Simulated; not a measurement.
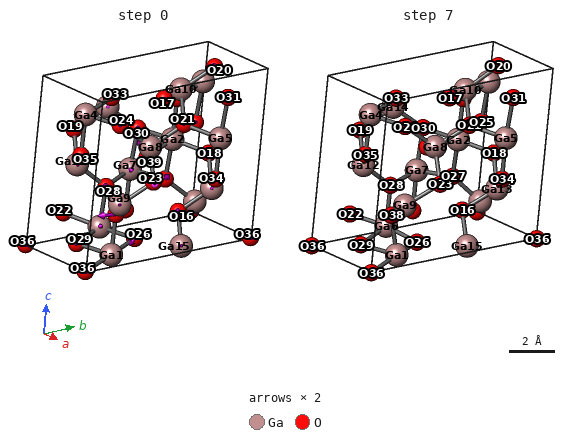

The structure of a defect cell of composition Ga₅O₈ before (left) and after (right) a relaxation, at one scale. The purple arrows give the displacements, 2 times their true length.

Style: ball-and-stick. Shown: the cell of the calculation (origin shifted), slightly off an axis.

Level of theory: DFT PBEsol, scalar-relativistic, plane waves, PAW. Set-up: plane-wave cutoff 420 eV; k-point mesh 2 × 2 × 2; occupations gaussian; smearing width 0.02 eV; mesh shifted by (0.5, 0.5, 0.5); collinear spin; atoms relaxed in a fixed cell; force threshold 0.03 eV/Å; at most 40 steps.

What changed between the two?

Answer. After 5 accepted moves (7 points after the start) the energy has fallen by 0.869 eV per cell of the calculation. Largest force component: 1.2 eV/Å at the start, 0.03 eV/Å at the end. The line search rejected the trial steps at points 3, 6 of the run, counted from 0. The largest move is that of an O atom, 0.50 Å along [−1 −1 2]. Largest moves by element: O 0.50 Å, Ga 0.13 Å. The lattice vectors keep their values. Among the contacts that change: Ga–O 2.089 → 1.947 Å, Ga–O 1.943 → 2.079 Å, Ga–O 2.050 → 1.918 Å, Ga–O 2.066 → 1.945 Å. Among the angles between lasting bonds that change: O–Ga–O 80.1° → 95.3°, O–Ga–O 81.8° → 96.0°, O–Ga–O 82.8° → 95.8°.

Limits of the set-up: the periodic images lie only 7.5 Å apart, so the values are limited by the cell's size.

Run time: the PBEsol relaxation behind this (39 atoms in its input) took 4.7 min of wall time on 8 threads of Arm Neoverse V1, with a peak memory of 3.4 GiB. The command was `dft run input.yaml --threads 8 --pin off --max-ram 16384MiB --backend cpu --events-out ev --progress --plain --runs-dir out`. The host was shared with other jobs. The program was a development build.
